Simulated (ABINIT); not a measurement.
## Positron calculation, with input and output: AlN (part 1 of 2)

AlN (4 atoms in the cell), computed with Kohn-Sham DFT of a periodic cell, PBEsol, JTH PAW PBE v2.0, no spin polarisation (ABINIT 10.8.3).

The structure derives from an entry of the Crystallography Open Database.

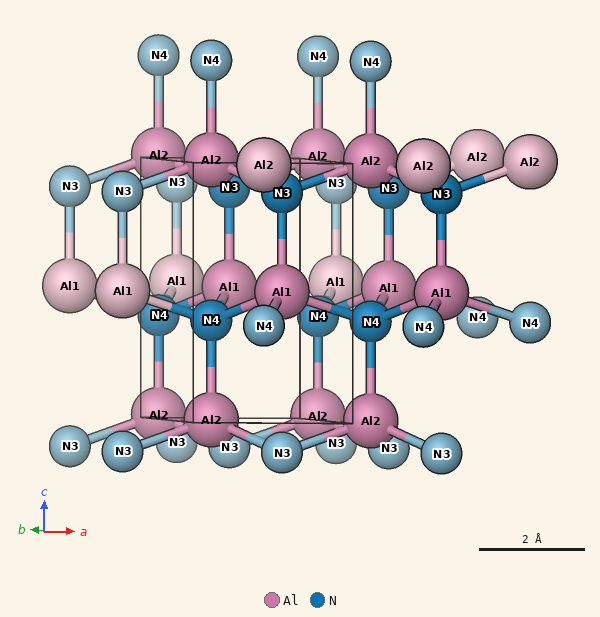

The structure (ball-and-stick view of the cell of the calculation, repeated 2 × 2 × 1, seen at an oblique angle; neighbours outside the cell are drawn fainter; atoms are numbered from 1 in the order of the input). Near neighbours in the crystal (not all of them lie inside the picture): Al has 4 N at 1.90 to 1.91 Å; N has 4 Al at 1.90 to 1.91 Å.

Input file
```
# Datasets
ndtset 2

# Pseudopotentials
pp_dirpath "./"
pseudos "Al.GGA_PBE-JTH.xml, N.GGA_PBE-JTH.xml"

# Structure
acell 5.8954149115 5.8954149161 9.4377590665
rprim
     1.0000000000     0.0000000000     0.0000000000
    -0.4999999996     0.8660254040     0.0000000000
     0.0000000000     0.0000000000     1.0000000000
ntypat 2
znucl 13 7
natom 4
typat 1 1 2 2
chkprim 0
chksymtnons 0
tolsym 1.0e-6
xred
            2/3            1/3   0.4990494900
            1/3            2/3  -0.0009505100
            2/3            1/3   0.8809505100
            1/3            2/3   0.3809505100

# Plane-wave basis
ecut 26.0
pawecutdg 48.0
ecutsm 0.5

# Exchange and correlation
ixc -116133

# SCF cycle
nstep 80

# Output
iomode 3
prteig 0
prtebands 0
prtwf 0

# Dataset 1: electrons
kptopt1 1
ngkpt1 7 7 4
nshiftk1 1
shiftk1 0.0 0.0 0.0
nband1 12
occopt1 3
tsmear1 0.05 eV
tolvrs1 1.0e-10
prtden1 1

# Dataset 2: positron in the electrons' density
positron2 1
ixcpositron2 3
getden2 1
kptopt2 0
nkpt2 1
kpt2 0.0 0.0 0.0
nband2 1
occopt2 2
occ2 1.0
posocc2 1.0
toldfe2 1.0e-9
optforces2 0
optstress2 0
prtden2 0
```

Launched with:
```bash
abinit run.abi > log 2>&1
```

Output
```
.Version 10.8.3 of ABINIT
 DATASET    1 : space group P6_3 m c (#186); Bravais hP (primitive hexag.)
================================================================================
 Values of the parameters that define the memory need for DATASET  1.
     intxc =       0    ionmov =       0      iscf =      17    lmnmax =       8
     lnmax =       4     mgfft =      45  mpssoang =       2    mqgrid =    3001
     natom =       4  nloc_mem =       2    nspden =       1   nspinor =       1
    nsppol =       1      nsym =      12    n1xccc =       1    ntypat =       2
    occopt =       3   xclevel =       2
       mpw =        1820          nfft =       40500          nkpt =          24
 PAW method is used; the additional fine FFT grid is defined by:
   mgfftf=        60    nfftf =     96000
================================================================================
================================================================================

 DATASET    2 : space group P6_3 m c (#186); Bravais hP (primitive hexag.)
================================================================================
 Values of the parameters that define the memory need for DATASET  2.
     intxc =       0    ionmov =       0      iscf =      17    lmnmax =       8
     lnmax =       4     mgfft =      45  mpssoang =       2    mqgrid =    3001
     natom =       4  nloc_mem =       2    nspden =       1   nspinor =       1
    nsppol =       1      nsym =      12    n1xccc =       1    ntypat =       2
    occopt =       2   xclevel =       2
       mpw =         899          nfft =       40500          nkpt =           1
 PAW method is used; the additional fine FFT grid is defined by:
   mgfftf=        60    nfftf =     96000
================================================================================
================================================================================

--------------------------------------------------------------------------------
------------- Echo of variables that govern the present computation ------------
--------------------------------------------------------------------------------
 -outvars: echo values of preprocessed input variables --------
            acell      5.8954149115E+00  5.8954149161E+00  9.4377590665E+00 Bohr
              amu      2.69815390E+01  1.40067400E+01
          chkprim           0
      chksymtnons           0
             ecut      2.60000000E+01 Hartree
           ecutsm      5.00000000E-01 Hartree
           getden1          0
           getden2          1
              ixc     -116133
      ixcpositron1          1
      ixcpositron2          3
           jdtset        1    2
           kptopt1          1
           kptopt2          0
         kptrlatt        7    0    0      0    7    0      0    0    4
          kptrlen1     3.77510363E+01
          kptrlen2     3.00000000E+01
            natom           4
            nband1         12
            nband2          1
           ndtset           2
            ngfft          30      30      45
          ngfftdg          40      40      60
             nkpt1         24
             nkpt2          1
            nstep          80
             nsym          12
           ntypat           2
           occopt1          3
           occopt2          2
        optforces1          2
        optforces2          0
        optstress1          1
        optstress2          0
        pawecutdg      4.80000000E+01 Hartree
         positron1          0
         positron2          1
           prtden1          1
           prtden2          0
        prtebands           0
           prteig           0
            prtwf           0
            rprim      1.0000000000E+00  0.0000000000E+00  0.0000000000E+00
                      -4.9999999960E-01  8.6602540400E-01  0.0000000000E+00
                       0.0000000000E+00  0.0000000000E+00  1.0000000000E+00
           shiftk1     0.00000000E+00  0.00000000E+00  0.00000000E+00
           shiftk2     5.00000000E-01  5.00000000E-01  5.00000000E-01
          spgroup         186
           toldfe1     0.00000000E+00 Hartree
           toldfe2     1.00000000E-09 Hartree
           tolsym      1.00000000E-06
           tolvrs1     1.00000000E-10
           tolvrs2     0.00000000E+00
           tsmear1     1.83746611E-03 Hartree
           tsmear2     1.00000000E-02 Hartree
            typat      1  1  2  2
           useylm           1
           xangst      1.5598596089E+00  9.0058536604E-01  2.4923764266E+00
                       2.0519837244E-11  1.8011707321E+00 -4.7470817317E-03
                       1.5598596089E+00  9.0058536604E-01  4.3996844563E+00
                       2.0519837244E-11  1.8011707321E+00  1.9025609480E+00
            xcart      2.9477074558E+00  1.7018596948E+00  4.7099088489E+00
                       3.8776872539E-11  3.4037193896E+00 -8.9706843703E-03
                       2.9477074558E+00  1.7018596948E+00  8.3141986629E+00
                       3.8776872539E-11  3.4037193896E+00  3.5953191296E+00
             xred      6.6666666667E-01  3.3333333333E-01  4.9904949000E-01
                       3.3333333333E-01  6.6666666667E-01 -9.5051000000E-04
                       6.6666666667E-01  3.3333333333E-01  8.8095051000E-01
                       3.3333333333E-01  6.6666666667E-01  3.8095051000E-01
            znucl       13.00000    7.00000

================================================================================

 chkinp: Checking input parameters for consistency, jdtset=   1.

 chkinp: Checking input parameters for consistency, jdtset=   2.

================================================================================
== DATASET  1 ==================================================================

--- !DatasetInfo
iteration_state: {dtset: 1, }
dimensions: {natom: 4, nkpt: 24, mband: 12, nsppol: 1, nspinor: 1, nspden: 1, mpw: 1820, }
cutoff_energies: {ecut:  26.0, pawecutdg:  48.0, }
electrons: {nelect:   1.60000000E+01, charge:   0.00000000E+00, occopt:   3.00000000E+00, tsmear:   1.83746611E-03, }
meta: {optdriver: 0, ionmov: 0, optcell: 0, iscf: 17, paral_kgb: 0, }
...

 Real(R)+Recip(G) space primitive vectors, cartesian coordinates (Bohr,Bohr^-1):
 R(1)=  5.8954149  0.0000000  0.0000000  G(1)=  0.1696233  0.0979321  0.0000000
 R(2)= -2.9477075  5.1055791  0.0000000  G(2)=  0.0000000  0.1958642  0.0000000
 R(3)=  0.0000000  0.0000000  9.4377591  G(3)=  0.0000000  0.0000000  0.1059574
 Unit cell volume ucvol=  2.8407190E+02 bohr^3
 Angles (23,13,12)=  9.00000000E+01  9.00000000E+01  1.20000000E+02 degrees

 Coarse grid specifications (used for wave-functions):

 getcut: wavevector=  0.0000  0.0000  0.0000  ngfft=  30  30  45
         ecut(hartree)=     26.000   => boxcut(ratio)=   2.03110

 Fine grid specifications (used for densities):

 getcut: wavevector=  0.0000  0.0000  0.0000  ngfft=  40  40  60
         ecut(hartree)=     48.000   => boxcut(ratio)=   2.03843

--- Pseudopotential description ------------------------------------------------
- pspini: atom type   1  psp file is ./Al.GGA_PBE-JTH.xml
 Pseudopotential format is: paw10
 basis_size (lnmax)=  4 (lmn_size=  8), orbitals=   0   0   1   1
 Spheres core radius: rc_sph= 1.90363307
 Shapefunction is SIN type: shapef(r)=[sin(pi*r/rshp)/(pi*r/rshp)]**2
 Radius for shape functions =  1.60786206
 Compensation charge density is not taken into account in XC energy/potential

- pspini: atom type   2  psp file is ./N.GGA_PBE-JTH.xml
 Pseudopotential format is: paw10
 basis_size (lnmax)=  4 (lmn_size=  8), orbitals=   0   0   1   1
 Spheres core radius: rc_sph= 1.20497474
 Shapefunction is SIN type: shapef(r)=[sin(pi*r/rshp)/(pi*r/rshp)]**2
 Radius for shape functions =  1.00243812
 Compensation charge density is not taken into account in XC energy/potential

  -1.78826511E+01                                ecore*ucvol(ha*bohr**3)
--------------------------------------------------------------------------------

================================================================================

--- !BeginCycle
iteration_state: {dtset: 1, }
solver: {iscf: 17, nstep: 80, nline: 4, wfoptalg: 10, }
tolerances: {tolvrs: 1.00E-10, }
...

     iter   Etot(hartree)      deltaE(h)  residm     nres2
 ETOT  1  -24.533681638038    -2.453E+01 9.125E-02 5.906E+01
 ETOT  2  -24.421189405281     1.125E-01 3.392E-02 1.589E+01
 ETOT  3  -24.403176102022     1.801E-02 6.408E-03 1.413E+00
 ETOT  4  -24.402669442636     5.067E-04 3.652E-04 3.154E-02
 ETOT  5  -24.402652149566     1.729E-05 9.501E-05 2.207E-03
 ETOT  6  -24.402657393136    -5.244E-06 2.059E-05 2.370E-04
 ETOT  7  -24.402657281762     1.114E-07 8.805E-06 7.662E-06
 ETOT  8  -24.402657284273    -2.510E-09 2.845E-06 5.198E-07
 ETOT  9  -24.402657283891     3.818E-10 1.266E-06 1.135E-07
 ETOT 10  -24.402657283754     1.369E-10 4.137E-07 1.752E-09
 ETOT 11  -24.402657283752     2.427E-12 1.860E-07 5.199E-10
 ETOT 12  -24.402657283751     7.994E-13 9.479E-08 1.854E-11

 At SCF step   12       nres2   =  1.85E-11 < tolvrs=  1.00E-10 =>converged.

 Cartesian components of stress tensor (hartree/bohr^3)
  sigma(1 1)= -1.36696919E-07  sigma(3 2)=  0.00000000E+00
  sigma(2 2)= -1.36696463E-07  sigma(3 1)=  0.00000000E+00
  sigma(3 3)=  6.04661629E-07  sigma(2 1)=  2.52621301E-15

--- !ResultsGS
iteration_state: {dtset: 1, }
comment   : Summary of ground state results
lattice_vectors:
- [  5.8954149,   0.0000000,   0.0000000, ]
- [ -2.9477075,   5.1055791,   0.0000000, ]
- [  0.0000000,   0.0000000,   9.4377591, ]
lattice_lengths: [   5.89541,    5.89541,    9.43776, ]
lattice_angles: [ 90.000,  90.000, 120.000, ] # degrees, (23, 13, 12)
lattice_volume:   2.8407190E+02
convergence: {deltae:  7.994E-13, res2:  1.854E-11, residm:  9.479E-08, diffor: null, }
etotal    :  -2.44026573E+01
entropy   :   0.00000000E+00
fermie    :   3.17382837E-01
cartesian_stress_tensor: # hartree/bohr^3
- [ -1.36696919E-07,   2.52621301E-15,   0.00000000E+00, ]
- [  2.52621301E-15,  -1.36696463E-07,   0.00000000E+00, ]
- [  0.00000000E+00,   0.00000000E+00,   6.04661629E-07, ]
pressure_GPa:  -3.2487E-03
xred      :
- [  6.6667E-01,   3.3333E-01,   4.9905E-01, Al]
- [  3.3333E-01,   6.6667E-01,  -9.5051E-04, Al]
- [  6.6667E-01,   3.3333E-01,   8.8095E-01,  N]
- [  3.3333E-01,   6.6667E-01,   3.8095E-01,  N]
cartesian_forces: # hartree/bohr
- [ -5.84621428E-27,  -3.37531339E-27,   5.23118380E-05, ]
- [  5.84621428E-27,   3.37531339E-27,   5.23118380E-05, ]
- [  2.33848571E-26,   1.35012535E-26,  -5.23118380E-05, ]
- [ -2.33848571E-26,  -1.35012535E-26,  -5.23118380E-05, ]
force_length_stats: {min:   5.23118380E-05, max:   5.23118380E-05, mean:   5.23118380E-05, }
...

 Integrated electronic density in atomic spheres:
 ------------------------------------------------
 Atom  Sphere_radius  Integrated_density
    1        1.90363          0.89487343
    2        1.90363          0.89487343
    3        1.20497          2.61157718
    4        1.20497          2.61157718

================================================================================

 ----iterations are completed or convergence reached----

 Mean square residual over all n,k,spin=   70.404E-11; max=  94.795E-09
 reduced coordinates (array xred) for    4 atoms
       0.666666666667      0.333333333333      0.499049490000
       0.333333333333      0.666666666667     -0.000950510000
       0.666666666667      0.333333333333      0.880950510000
       0.333333333333      0.666666666667      0.380950510000
 rms dE/dt=  3.8376E-04; max dE/dt=  9.3876E-04; dE/dt below (all hartree)
    1       0.000000000000      0.000000000000     -0.000048650571
    2      -0.000000000000      0.000000000000     -0.000048650571
    3      -0.000000000000      0.000000000000      0.000938762475
    4       0.000000000000      0.000000000000      0.000938762475

 cartesian coordinates (angstrom) at end:
    1      1.55985960894380     0.90058536604266     2.49237642656666
    2      0.00000000002052     1.80117073208533    -0.00474708173175
    3      1.55985960894380     0.90058536604266     4.39968445633694
    4      0.00000000002052     1.80117073208533     1.90256094803854

 cartesian forces (hartree/bohr) at end:
    1     -0.00000000000000    -0.00000000000000     0.00005231183798
    2      0.00000000000000     0.00000000000000     0.00005231183798
    3      0.00000000000000     0.00000000000000    -0.00005231183798
    4     -0.00000000000000    -0.00000000000000    -0.00005231183798
 frms,max,avg= 3.0202254E-05 5.2311838E-05   0.000E+00  0.000E+00 -4.716E-05 h/b
```
